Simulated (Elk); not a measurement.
Start from this file.

```
Y Sb
1.0
     6.19000    0.00000    0.00000
     0.00000    6.19000    0.00000
     0.00000    0.00000    6.19000
Y Sb
4 4
Direct
  0.50000 0.00000 0.00000
  0.50000 0.50000 0.50000
  0.00000 0.00000 0.50000
  0.00000 0.50000 0.00000
  0.00000 0.00000 0.00000
  0.00000 0.50000 0.50000
  0.50000 0.00000 0.50000
  0.50000 0.50000 0.00000
```

> Say what kind of structure these coordinates give.

Composition: YSb. Its lattice is face-centred cubic, its space group Fm-3m (No. 225). Type of structure: rock salt (NaCl type). One cell contains 4 Y, 4 Sb, 8 atoms in all. Each Y atom is coordinated by six Sb in an octahedral arrangement at 3.10 Å. Each Sb atom is coordinated by six Y in an octahedral arrangement at 3.10 Å. The bonds build a three-dimensional framework.

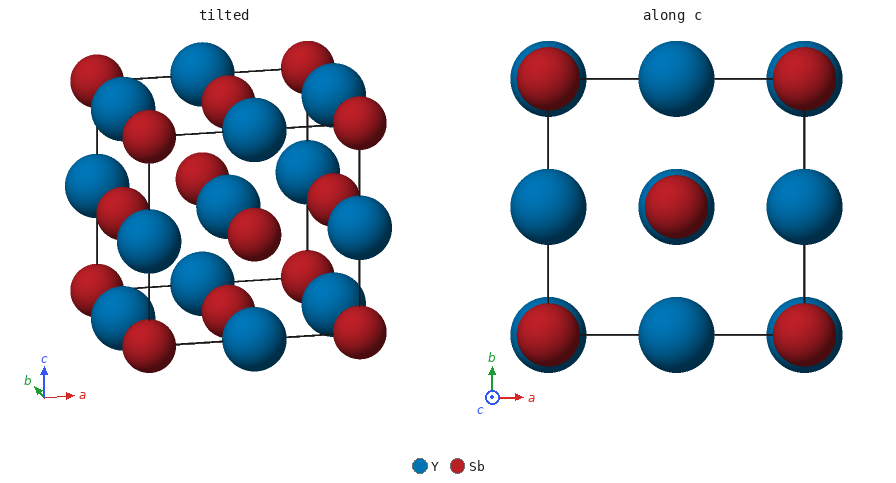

The image is a spheres-only drawing of a crystal, viewed slightly off an axis and along the c axis. One conventional unit cell is outlined, and atoms on its boundary appear in each equivalent place.

The model was built from a structure as deposited in the Crystallography Open Database. Earlier steps of the study may have refined or changed the cell and positions. Elk was used for an electronic-structure calculation on it.

Time and hardware: the Elk run behind this (2 atoms in its input) needed 33 s on one thread of Arm Neoverse V2. Launch command: `OMP_NUM_THREADS=1 elk`. The host was shared with other jobs, which can slow a run.
